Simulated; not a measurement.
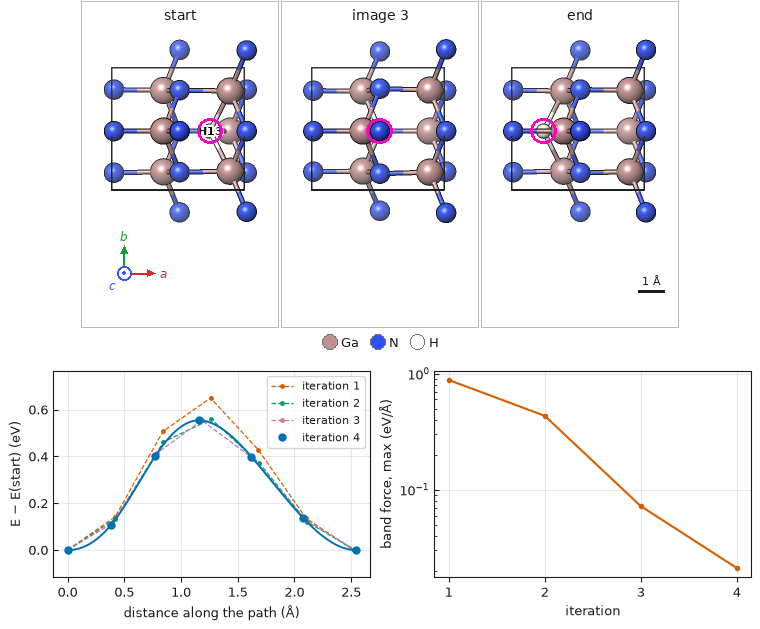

NEB run on a defect cell of composition Ga6HN6 (13 atoms in the cell). Images are numbered from 0 (start) to 6 (end). The plot follows the band through its iterations. Style: ball-and-stick. Shown: the simulation cell (origin moved), along the c axis. The moving atom is ringed, with any periodic copies. Bonds to atoms that aren't drawn are left out.

Level of theory: DFT PBE, scalar-relativistic, plane waves, PAW.

The input:
```yaml
crystal:
  lattice:
    - [0.0, 0.0, -5.2431684262]
    - [4.827556226, 2.7871908866, 0.0]
    - [1.0e-10, -5.5743817732, 0.0]
  atoms:
    - { symbol: Ga, position: [0.5004114357, 0.6671323907, 0.6671318433] }
    - { symbol: Ga, position: [0.5004113023, 0.3328651033, -9.111e-07] }
    - { symbol: Ga, position: [0.5004108535, 0.9999995852, 0.3328683391] }
    - { symbol: Ga, position: [0.0013211837, 0.3280059442, 0.3280069876] }
    - { symbol: Ga, position: [0.0013188348, 3.77e-07, 0.6719996756] }
    - { symbol: Ga, position: [0.0013229145, 0.671995921, 9.111e-07] }
    - { symbol: "N", position: [0.1273787543, 0.659904809, 0.6599057975] }
    - { symbol: "N", position: [0.1273802703, 0.3400972818, 1.9251e-06] }
    - { symbol: "N", position: [0.1273790367, 1.0000011718, 0.3401013279] }
    - { symbol: "N", position: [0.621728285, 0.3354722177, 0.3354714731] }
    - { symbol: "N", position: [0.6217304425, -3.77e-07, 0.6645282447] }
    - { symbol: "N", position: [0.6217306295, 0.6645278778, -1.166e-06] }
    - { symbol: H, position: [0.8498261469, 8.9024e-06, 7.0251e-06], spin: 0.38 }
basis:
  ecutwfc: 420
  xc_grid: 2
kpoints:
  mp_grid: { grid: [3, 3, 3], shift: [0.0, 0.0, 0.0] }
hamiltonian:
  xc: pbe
scf:
  occupations: { method: gaussian, width: 0.02 }
output:
  forces: true
magnetization:
  spin_polarized: true
neb:
  images: 5
  f_tol: 0.05
  max_iterations: 70
  order_check: false
  final_atoms:
    - { symbol: Ga, position: [0.5013229145, 0.6719950099, 0.671995921] }
    - { symbol: Ga, position: [0.5013188348, 0.3280007013, 3.77e-07] }
    - { symbol: Ga, position: [0.5013211837, 0.9999989567, 0.3280059442] }
    - { symbol: Ga, position: [0.0004113023, 0.3328660144, 0.3328651033] }
    - { symbol: Ga, position: [0.0004114357, 5.474e-07, 0.6671323907] }
    - { symbol: Ga, position: [0.0004108535, 0.6671312461, -4.148e-07] }
    - { symbol: "N", position: [0.1217306295, 0.6645290438, 0.6645278778] }
    - { symbol: "N", position: [0.1217304425, 0.3354713783, -3.77e-07] }
    - { symbol: "N", position: [0.121728285, 1.0000007445, 0.3354722177] }
    - { symbol: "N", position: [0.6273802703, 0.3400953568, 0.3400972818] }
    - { symbol: "N", position: [0.6273787543, -9.885e-07, 0.659904809] }
    - { symbol: "N", position: [0.6273790367, 0.6598998439, 1.1718e-06] }
    - { symbol: H, position: [0.3498261469, 1.8773e-06, 8.9024e-06] }
```

Launched with:
```bash
dft run input.yaml --threads 4 --pin off --max-ram 10240MiB --backend cpu --events-out ev --progress --plain --runs-dir out
```

**Judge this run.**

The run is converged, with reservations. The band converged in 4 iterations. The largest component of the band force went from 0.88 to 0.021 eV/Å. The climbing image converged on the top of the path. Its curvatures weren't checked. The first iteration put the highest image at 0.65 eV. The two ends have the same energy, and the highest point, image 3, lies 0.55 eV above the start.

Limits of the set-up: the k-point mesh may be coarse for a cell with partly filled bands; the periodic images lie only 5.2 Å apart, so the values are limited by the cell's size.

The run took 6 min on 4 threads of Arm Neoverse V1 (shared host), peak memory 1.6 GiB.
